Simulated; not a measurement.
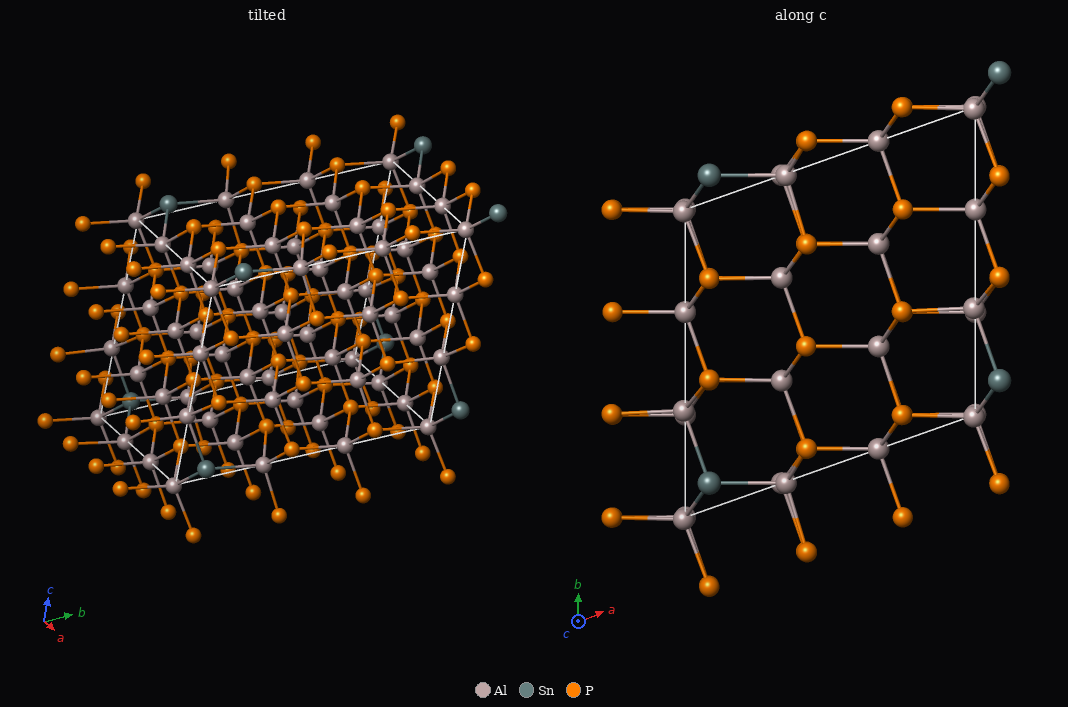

The crystal in a ball-and-stick representation, seen slightly off an axis and along the c axis. The frame is the simulation cell; atoms at its boundary are shown with their periodic copies. Some neighbours outside the box are added.

Cell dimensions are a = 11.56 Å, b = 11.56 Å, c = 11.56 Å, α = 60.00°, β = 60.00°, γ = 60.00°.

Connected in the drawing: Al–P up to 2.96 Å, Al–Sn up to 2.75 Å (cut-off distances).

The composition is Al27SnP26.

State the lattice type.

Face-centred cubic.

What is P bonded to?

Each P has four Al in a tetrahedral arrangement at about 2.3 Å.

Is the bonded network molecular, chain-like, layered or three-dimensional?

The bonds build a three-dimensional framework.

Starting structure: a structure as deposited in the Crystallography Open Database, repeated into a supercell with a point defect put in. The atoms were relaxed in a fixed cell with DFT, PBE, plane-wave PAW, scalar-relativistic.

The run behind this (54 atoms in its input) took 3.1 min of wall time on one thread of Arm Neoverse V1, with a peak memory of 1.7 GiB. The host was shared, and the program was a development build.
